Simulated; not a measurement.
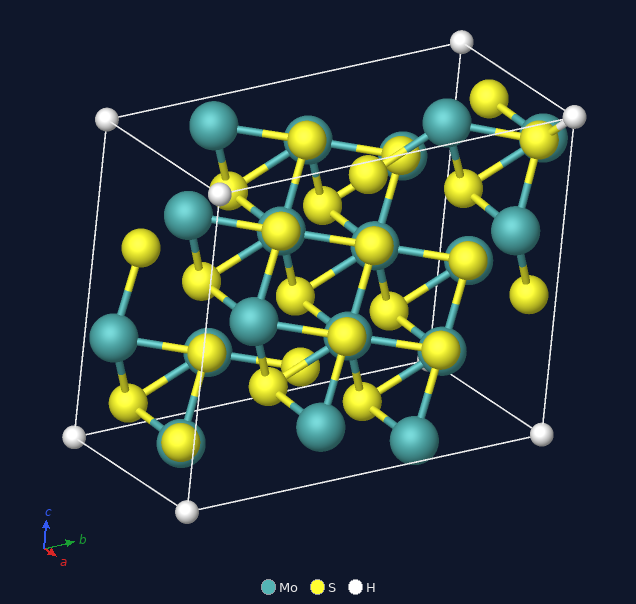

Drawn in the ball-and-stick manner and seen slightly off an axis. The edges of the simulation cell are marked.

It has the composition Mo12HS24. The atoms as placed leave only P1. It has 37 atoms to the cell (12 Mo, 1 H, 24 S). Mo is linked to six S in a trigonal prismatic arrangement. H is linked to one S. Some metal-metal contacts may not be counted. The contacts within bonding distance build Mo12HS24 layers parallel to (111).

The cell started as a structure listed in the Materials Project, repeated into a supercell with a point defect put in. The atoms were relaxed in a fixed cell with the program, DFT PBE+D3(BJ), scalar-relativistic, plane waves, PAW.

The PBE+D3(BJ) relaxation behind this (37 atoms in its input) took 4.9 min (wall time) on 4 threads of Arm Neoverse V1, with a peak memory of 2.6 GiB. The host was shared, and the program was a development build.
